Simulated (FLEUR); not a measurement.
**Energy of PbS along an even scaling of the cell**

System: PbS (2 atoms in the cell).
Method: Kohn-Sham DFT of a periodic cell, PBEsol, all-electron, no spin polarisation (FLEUR MaX-R8.1 (later development tree)).

The 7 runs differ only in the geometry, by an even scaling of the cell at fixed fractional positions. The structure derives from an entry of the Crystallography Open Database.

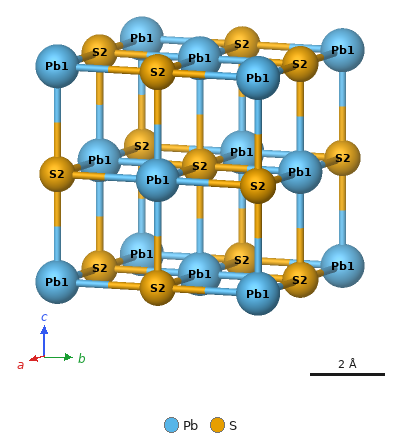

Figure 1. The structure of run 4 (ball-and-stick view of the cell 4 times as large as that of the calculation, set on its symmetry axes, seen slightly off an axis; atoms are numbered from 1 in the order of the input). An atom can appear more than once, as a periodic image.

## Input of run 4
```
<?xml version="1.0" encoding="UTF-8" standalone="no"?>
<fleurInput fleurInputVersion="0.39">
   <comment>
      PbS                                                                                                 
   </comment>
   <calculationSetup>
      <cutoffs Kmax="4.54" Gmax="14.1" GmaxXC="14.1" numbands="0"/>
      <scfLoop itmax="60" minDistance="0.00001" maxIterBroyd="15" imix="Anderson" alpha="0.05" precondParam="0.0" spinf="2.0" sdNocoIR="T"/>
      <coreElectrons ctail="T" frcor="F" kcrel="0" coretail_lmax="0"/>
      <xcFunctional name="PBEs" relativisticCorrections="F"/>
      <magnetism jspins="1"/>
      <soc l_soc="F" theta="0.0" phi="0.0" spav="F"/>
      <expertModes spex="0" secvar="F"/>
      <geometryOptimization l_f="F" forcealpha="1.0" forcemix="BFGS" epsdisp="0.00001" epsforce="0.00001"/>
      <ldaU l_linMix="F" mixParam="0.05" spinf="1.0"/>
   </calculationSetup>
   <cell>
      <bzIntegration valenceElectrons="26.0" mode="hist" fermiSmearingEnergy="0.00183747">
         <kPointListSelection listName="default-1"/>
         <!-- k-points included here -->
         <xi:include xmlns:xi="http://www.w3.org/2001/XInclude" href="kpts.xml"> </xi:include>
      </bzIntegration>
      <!-- symmetry operations included here -->
      <xi:include xmlns:xi="http://www.w3.org/2001/XInclude" href="sym.xml"> </xi:include>
      <bulkLattice scale="1.0">
         <bravaisMatrix>
            <row-1>    0.0000000000000000     5.6044552540324490     5.6044552540324490</row-1>
            <row-2>    5.6044552540324490     0.0000000000000000     5.6044552540324490</row-2>
            <row-3>    5.6044552540324490     5.6044552540324490     0.0000000000000000</row-3>
         </bravaisMatrix>
      </bulkLattice>
   </cell>
   <atomSpecies>
      <species name="Lead (Pb)" element="Pb" atomicNumber="82">
         <mtSphere radius="2.66" gridPoints="879" logIncrement="0.015"/>
         <atomicCutoffs lmax="10" lnonsphr="10"/>
         <electronConfig flipSpins="F">
            <coreConfig>(1s1/2) (2s1/2) (2p1/2) (2p3/2) (3s1/2) (3p1/2) (3p3/2) (4s1/2) (3d3/2) (3d5/2) (4p1/2) (4p3/2) (4d3/2) (4d5/2) (4f5/2) (4f7/2) (5s1/2)</coreConfig>
            <valenceConfig>(5p1/2) (5p3/2) (6s1/2) (5d3/2) (5d5/2) (6p1/2) (6p3/2)</valenceConfig>
            <stateOccupation state="(6p1/2)" spinUp="0.333333" spinDown="0.333333"/>
            <stateOccupation state="(6p3/2)" spinUp="0.666667" spinDown="0.666667"/>
         </electronConfig>
         <energyParameters s="6" p="6" d="5" f="5"/>
         <lo type="SCLO" l="1" n="5" eDeriv="0"/>
         <lo type="SCLO" l="1" n="5" eDeriv="1"/>
         <lo type="SCLO" l="0" n="6" eDeriv="2"/>
         <lo type="SCLO" l="2" n="5" eDeriv="2"/>
         <lo type="SCLO" l="3" n="5" eDeriv="2"/>
      </species>
      <species name="Sulfur (S)" element="S" atomicNumber="16">
         <mtSphere radius="2.16" gridPoints="735" logIncrement="0.016"/>
         <atomicCutoffs lmax="9" lnonsphr="9"/>
         <electronConfig flipSpins="F">
            <coreConfig>(1s1/2) (2s1/2) (2p1/2) (2p3/2)</coreConfig>
            <valenceConfig>(3s1/2) (3p1/2) (3p3/2)</valenceConfig>
            <stateOccupation state="(3p1/2)" spinUp="0.666667" spinDown="0.666667"/>
            <stateOccupation state="(3p3/2)" spinUp="1.333333" spinDown="1.333333"/>
         </electronConfig>
         <energyParameters s="3" p="3" d="3" f="4"/>
         <lo type="SCLO" l="0" n="3" eDeriv="2"/>
         <lo type="SCLO" l="1" n="3" eDeriv="2"/>
         <lo type="SCLO" l="2" n="3" eDeriv="2"/>
         <lo type="SCLO" l="3" n="4" eDeriv="2"/>
      </species>
   </atomSpecies>
   <atomGroups>
      <atomGroup species="Lead (Pb)">
         <relPos label="                   1">.0000000000 .0000000000 .0000000000</relPos>
         <force calculate="T" relaxXYZ="TTT"/>
      </atomGroup>
      <atomGroup species="Sulfur (S)">
         <relPos label="                   2">1.000/2.000 1.000/2.000 1.000/2.000</relPos>
         <force calculate="T" relaxXYZ="TTT"/>
      </atomGroup>
   </atomGroups>
   <output dos="F" band="F" slice="F">
      <checks vchk="F" cdinf="F"/>
      <bandDOS minEnergy="-.5*Htr" maxEnergy="0.5*Htr" sigma="0.015" storeEVData="T"/>
      <vacuumDOS vacdos="F" integ="F" star="F" nstars="0" locx1="0.0" locy1="0.0" locx2="0.0" locy2="0.0" nstm="0" tworkf="0.0"/>
      <unfoldingBand unfoldBand="F" supercellX="1" supercellY="1" supercellZ="1"/>
      <plotting iplot="0" polar="F">
         <plot TwoD="T" vec1="  1.0  0.0  0.0" vec2="  0.0  1.0  0.0" vec3="  0.0  0.0  1.0" zero="  0.0  0.0  0.0" file="plot"/>
      </plotting>
      <chargeDensitySlicing numkpt="0" minEigenval="0.0" maxEigenval="0.0" nnne="0" pallst="F"/>
      <specialOutput eonly="F"/>
      <moessbauerParams electricFieldGradient="T" isomerShift="T" coreHyperfine="T" valenceHyperfine="T"/>
      <magneticCircularDichroism mcd="F" energyLo="-10.0" energyUp="0.0"/>
   </output>
  <!-- We include the file relax.xml here to enable relaxations (see documentation) -->
  <xi:include xmlns:xi="http://www.w3.org/2001/XInclude" href="relax.xml"> <xi:fallback/> </xi:include>
</fleurInput>
```

Command:
```bash
inpgen -f crystal.txt -profile fastHighL; fleur_MPI
```

Run 2 has the same physical settings and fractional positions; its lattice vectors (Å) are:
```
   0.000000    2.925667    2.925667
   2.925667    0.000000    2.925667
   2.925667    2.925667    0.000000
```

## Results, with one run withheld

| run | volume per atom (Å³) | free energy per atom, from the lowest run given (meV) | gap on the mesh (eV) |
| --- | --- | --- | --- |
| 1 | 24.521 | 10.91 | 0.00 |
| 2 | 25.042 | ? | ? |
| 3 | 25.564 | 0.00 | 0.18 |
| 4 | 26.086 | 0.80 | 0.25 |
| 5 | 26.607 | 5.25 | 0.32 |
| 6 | 27.129 | 12.98 | 0.39 |
| 7 | 27.651 | 23.68 | 0.45 |

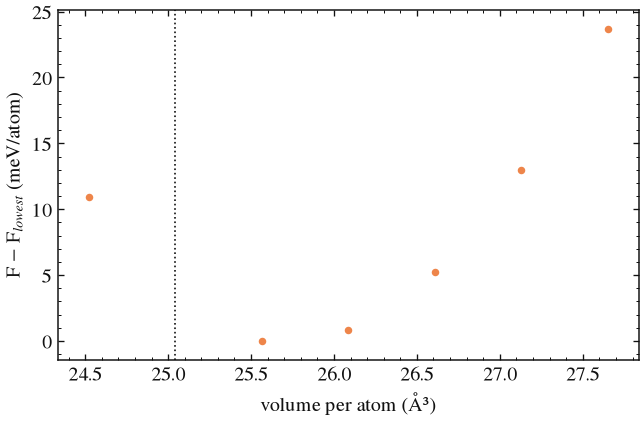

Figure 2. Free energy per atom of the runs given; the dotted line marks run 2.

Fit the runs given and predict run 2.

A cubic polynomial in V^(−2/3) (the Birch–Murnaghan form), fitted to the 6 runs given, misses them by at most 0.01 meV per atom. With x = V^(−2/3) − 0.11329 Å⁻², it reads F = 1.6501 − 2426.6 x + 8.1015e+05 x² + 2.7284e+05 x³ (meV per atom). At run 2 it gives 3.22 meV per atom, and the run itself gives 3.24. The fit has its minimum at 25.714 Å³ per atom, where V d²F/dV² gives 59.2 GPa: the bulk modulus at this level, since symmetry fixes the shape and the positions. The gap on the mesh goes, without turning, from 0.00 eV in run 1 to 0.45 eV in run 7; run 2 has 0.09 eV. These are gaps of this functional on this mesh, which can miss the band edges; they aren't the measured gap.

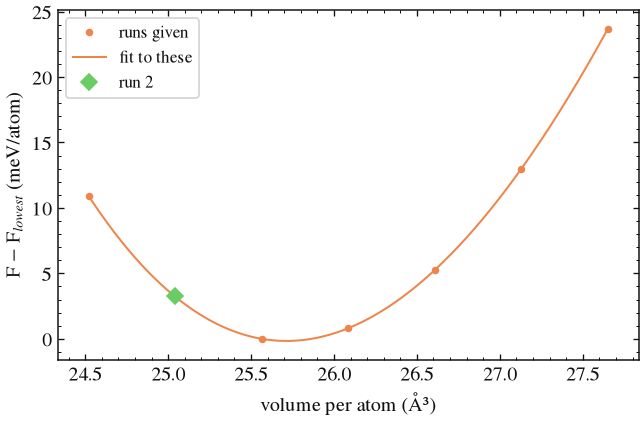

Figure 3. The fit and the withheld run.

## Output (run 2)
```
Welcome to FLEUR        (www.flapw.de)
      MaX-Release 8.1          (www.max-centre.eu)

 ========== k-point set info ==========
 Selected k-point list: default-1
 k-point list type: mesh
 8 x 8 x 8
 Number of k points: 29

 ------------Calculation Setup---------------------------
 Number of MPI-tasks      :            1
 Number of PE/node        :            1
 Number of OMP-threads    :            1
 Most efficient MPI parallelization for:
           1          29
 Additional eigenvalue parallelization possible
 Number of basis functions:          614
 Approximate size of matrices (H+S) per k-point:         0.006 GB
 --------------------------------------------------------

 Iteration:     1   Distance:      10.57351362 me/bohr^3

 Iteration:     2   Distance:       9.66408474 me/bohr^3

 Iteration:     3   Distance:       4.90440109 me/bohr^3

 Iteration:     4   Distance:       2.36920344 me/bohr^3

 Iteration:     5   Distance:       0.61208632 me/bohr^3

 Iteration:     6   Distance:       0.20390013 me/bohr^3

 Iteration:     7   Distance:       0.16487494 me/bohr^3

 Iteration:     8   Distance:       0.02295135 me/bohr^3

 Iteration:     9   Distance:       0.00136141 me/bohr^3

 Iteration:    10   Distance:       0.00115882 me/bohr^3

 Iteration:    11   Distance:       0.00014760 me/bohr^3

 Iteration:    12   Distance:       0.00008788 me/bohr^3

 Iteration:    13   Distance:       0.00001686 me/bohr^3

 Iteration:    14   Distance:       0.00000825 me/bohr^3

 ********************************************************************
 Run finished successfully
 Stop message:
   all done
 ********************************************************************
```

Notes: Spin–orbit coupling is left out, which matters for Pb.

Wall times with 2 atoms in the input: PBEsol equation of state (6 runs), 63 to 91 s each; PBEsol single point, 70 s. They ran on one thread of Arm Neoverse V2. Each time covers all that its run computed. The hosts were shared with other jobs.
